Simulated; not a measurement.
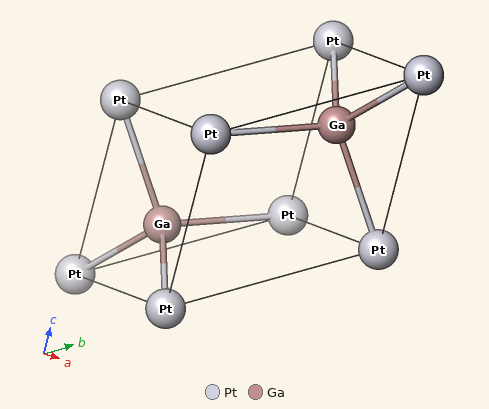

A ball-and-stick rendering, viewed slightly off an axis. The outline marks the simulation cell.

```xyz
3
Lattice="0.0000 2.9341 2.9341 2.9341 0.0000 2.9341 2.9341 2.9341 0.0000" Properties=species:S:1:pos:R:3 pbc="T T T"
Pt    0.0000    0.0000    0.0000
Ga    1.4671    1.4671    1.4671
Ga    4.4012    4.4012    4.4012
```

Setup: DFT, PAW plane waves, r2SCAN; plane-wave cutoff 500 eV, k-mesh 10×10×10, Fermi-Dirac smearing of 0.1 eV, no spin polarisation.

> Give the Bader charge of each element.

Ga +0.71 e; Pt -1.43 e.

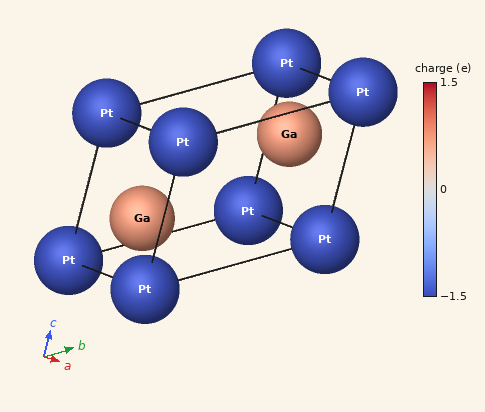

The atoms coloured by those charges.

About the cell: it is a structure as deposited in the Crystallography Open Database, scaled to 97.8 % of the listed volume, and it is unrelaxed. A calculation with the program used it as input.

At this level of theory the run's own cell isn't at rest (compressed, at 5 GPa), so its distances can differ from those at equilibrium, the more so the softer the solid.

Cost: the run behind this (3 atoms in its input) needed 49 s (wall time) on one thread (processor not recorded). The program was a development build.
